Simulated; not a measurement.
## Energy of CuO along an even scaling of the cell

System: CuO (4 atoms in the cell).
Method: Kohn-Sham DFT of a periodic cell, RPBE, built-in PAW, no spin polarisation.

The 7 runs differ only in the geometry, by an even scaling of the cell at fixed fractional positions. The structure derives from a Materials Project entry.

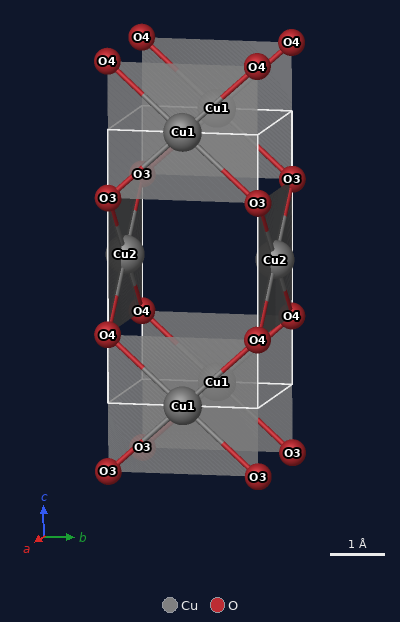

Figure 1. The structure of run 4 (polyhedral view of the cell of the calculation, seen slightly off an axis; polyhedra are completed across the faces of the cell; atoms are numbered from 1 in the order of the input).

### Input of run 4
```yaml
crystal:
  lattice:
    - [2.8795009639, 0.0, 0.0]
    - [0.039072758, 2.8792794796, 0.0]
    - [0.0174953863, 0.0172449008, 5.1763391994]
  atoms:
    - { symbol: Cu, position: [0.0, 0.5, 0.0] }
    - { symbol: Cu, position: [0.5, 0.0, 0.5] }
    - { symbol: O, position: [0.99842397, 0.00167178, 0.7498871] }
    - { symbol: O, position: [0.00157603, 0.99832822, 0.2501129] }
hamiltonian:
  xc: rpbe
  pseudopotentials: { kind: paw }
kpoints:
  mp_grid: { grid: [9, 9, 5] }
scf:
  occupations: { method: fermi_dirac, width: 0.05 }
output:
  forces: true
  stress: true
  eigenvalues: true
```

Command:
```bash
dft run input.yaml --threads 2 --pin off --max-ram 5632MiB --backend cpu --events-out ev --progress --plain --runs-dir out
```

Run 2 differs from it as follows:
```diff
-    - [2.8795009639, 0.0, 0.0]
-    - [0.039072758, 2.8792794796, 0.0]
-    - [0.0174953863, 0.0172449008, 5.1763391994]
+    - [2.8405840181, 0.0, 0.0]
+    - [0.038544683, 2.8403655272, 0.0]
+    - [0.0172589332, 0.017011833, 5.1063800938]
```

### Results, with one run withheld

| run | volume per atom (Å³) | free energy per atom, from the lowest run given (meV) | pressure (GPa) |
| --- | --- | --- | --- |
| 1 | 10.085 | 94.25 | 24.30 |
| 2 | 10.300 | ? | ? |
| 3 | 10.515 | 42.02 | 15.06 |
| 4 | 10.729 | 24.51 | 11.13 |
| 5 | 10.944 | 12.01 | 7.60 |
| 6 | 11.158 | 4.00 | 4.44 |
| 7 | 11.373 | 0.00 | 1.59 |

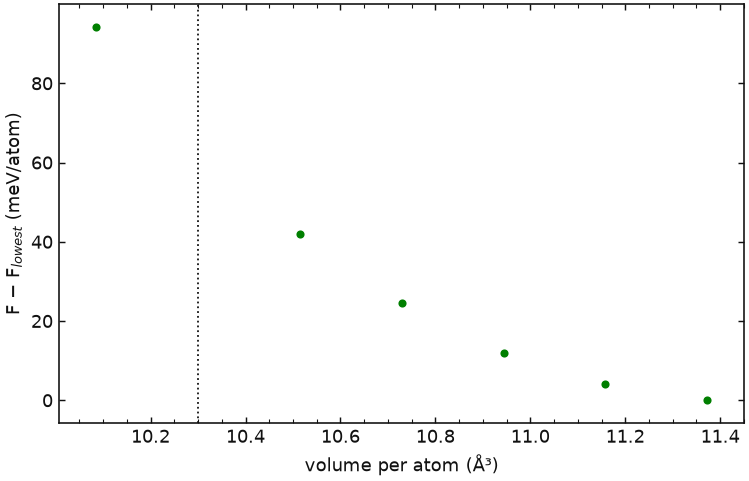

Figure 2. Free energy per atom of the runs given; the dotted line marks run 2.

Fit the runs given and predict run 2.

A cubic polynomial in V^(−2/3) (the Birch–Murnaghan form), fitted to the 6 runs given, misses them by at most 0.04 meV per atom. With x = V^(−2/3) − 0.20484 Å⁻², it reads F = 20.727 + 5013.1 x + 2.9716e+05 x² + 2.8837e+05 x³ (meV per atom). At run 2 it gives 65.05 meV per atom, and the run itself gives 65.04. The slope of the fit gives a pressure −dF/dV of 19.39 GPa there, and the run prints 19.43 GPa. The fit has no minimum inside this range.

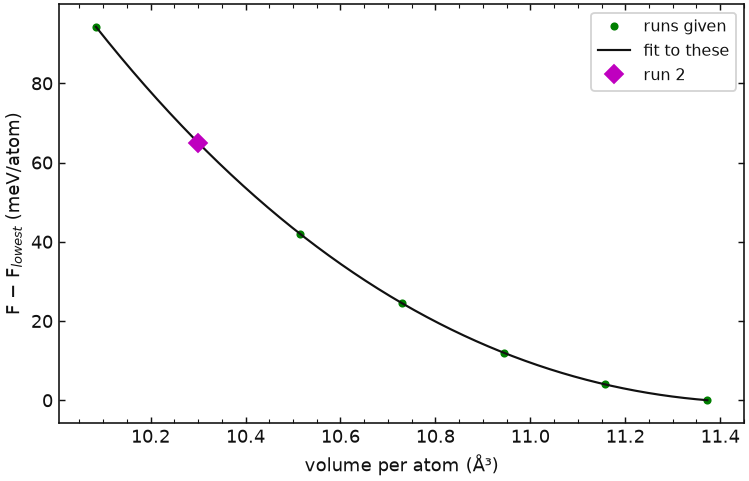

Figure 3. The fit and the withheld run.

### Output, shortened to warnings, some set-up lines, iterations and results (run 2)
```
Basis set: ecut = 420 eV, 809 PW (Γ), exchange–correlation on 40×40×72 points (8 copies of the dense FFT grid, shifted against one another)
Symmetry: 2 space group operations
k-points: 203 of 405
Initial density: superposition of atomic densities (neutral atoms: chi_scale 0, normalization atom), corrected by the library's trained network
[...]
SCF iter   1: F=—  HF=-14396.189394 eV  |F-HF|=—  |Δ(HF+E_count)|=         —  Δρ=1.02e-2  dr2=2.05e-2  ethr=1.77e-3  ⟨swp⟩=5.6  Hψ=21460  notcnv=0
SCF iter   2: F=—  HF=-14396.194352 eV  |F-HF|=—  |Δ(HF+E_count)|=   4.96e-3  Δρ=1.03e-2  dr2=2.25e-2  ethr=4.10e-5  ⟨swp⟩=2.0  Hψ=13804  notcnv=0
SCF iter   3: F=—  HF=-14396.186575 eV  |F-HF|=—  |Δ(HF+E_count)|=   7.78e-3  Δρ=3.76e-3  dr2=3.32e-3  ethr=4.10e-5  ⟨swp⟩=2.0  Hψ=11788  notcnv=0
SCF iter   4: F=—  HF=-14396.185756 eV  |F-HF|=—  |Δ(HF+E_count)|=   8.19e-4  Δρ=1.62e-3  dr2=6.49e-4  ethr=6.64e-6  ⟨swp⟩=2.4  Hψ=8046  notcnv=0
SCF iter   5: F=—  HF=-14396.185603 eV  |F-HF|=—  |Δ(HF+E_count)|=   1.52e-4  Δρ=2.55e-4  dr2=1.68e-5  ethr=1.30e-6  ⟨swp⟩=2.0  Hψ=7943  notcnv=0
SCF iter   6: F=—  HF=-14396.185451 eV  |F-HF|=—  |Δ(HF+E_count)|=   1.53e-4  Δρ=5.05e-5  dr2=6.40e-7  ethr=3.35e-8  ⟨swp⟩=2.4  Hψ=8564  notcnv=0
SCF iter   7: F=-14396.185450 eV  HF=-14396.185451 eV  |F-HF|=7.79e-8  |Δ(HF+E_count)|=   2.73e-8  Δρ=1.72e-5  dr2=7.17e-8  ethr=2.00e-10  ⟨swp⟩=5.0  Hψ=25639  notcnv=0
SCF 1 converged in 7 iterations: F = -14396.185450 eV  dr2 = 7.17e-8
SCF converged after 7 iterations
Free energy (F): -14396.185450 eV
Harris-Foulkes:  -14396.185451 eV  (|F-HF|=7.79e-8)
Internal energy: -14396.166452 eV  (E = F + TS)
E sigma→0 (E₀):  -14396.175951 eV
Entropy (-TS):   -0.018998 eV (-4.750 meV/atom)
Fermi energy:    12.426821 eV
--- Per-component energies (eV) ---
  E_band       = -866.219092
  E_kinetic    = 946.368959
  E_local      = -9882.820333  (includes V_loc(G=0)·N_el)
  E_nonlocal   = 873.543250
  E_hartree    = 4288.484618
  E_xc         = -326.023199
  E_vxc        = -417.717963  (∫ρ·V_xc dr)
  E_paw        = -3650.085395  (= ΣΔE_a)
  E_vpaw       = -962.557269  (= ΣTr[D̂ρ^β])
  E_aug_tail   = 0.005414  (compensation charges beyond the density's cutoff)
  E_ewald      = -6645.513442
  E_core_change = -0.126325  (= ΣΔE_core)
  E_smearing   = -0.018998  (= −TS)
  E_closure    = -0.000000  (closes the sum)
  Σ components = -14396.185450   (vs F -14396.185450, Δ=0.00e0)
--- Forces (eV/Å), atoms counted from 1 ---
  atom   1  Cu     0.00000000     0.00000000     0.00000000
  atom   2  Cu     0.00000000     0.00000000     0.00000000
  atom   3  O     -0.00083443    -0.00088240     0.01127918
  atom   4  O      0.00083443     0.00088240    -0.01127918
  max |Σ_I F_I| component: 0.00e0 eV/Å
--- Stress (GPa, compression-positive) ---
       18.607177       0.052827       0.042849
        0.052827      18.540108       0.061772
        0.042849       0.061771      21.141170
  P = ⅓ Tr σ = 19.4295 GPa (194.295 kbar)
```

Notes: Points of doubt noted for this run: forces on files of another functional. The run has no spin polarisation, so a magnetic state may lie lower.

Timing: 7 timed runs behind this (RPBE single point; inputs of 4 atoms) took 4.7 to 5.1 s of wall time each (median 5 s), on 2 threads of Arm Neoverse V2. The hosts were shared, so the times are rough. The program was a development build.
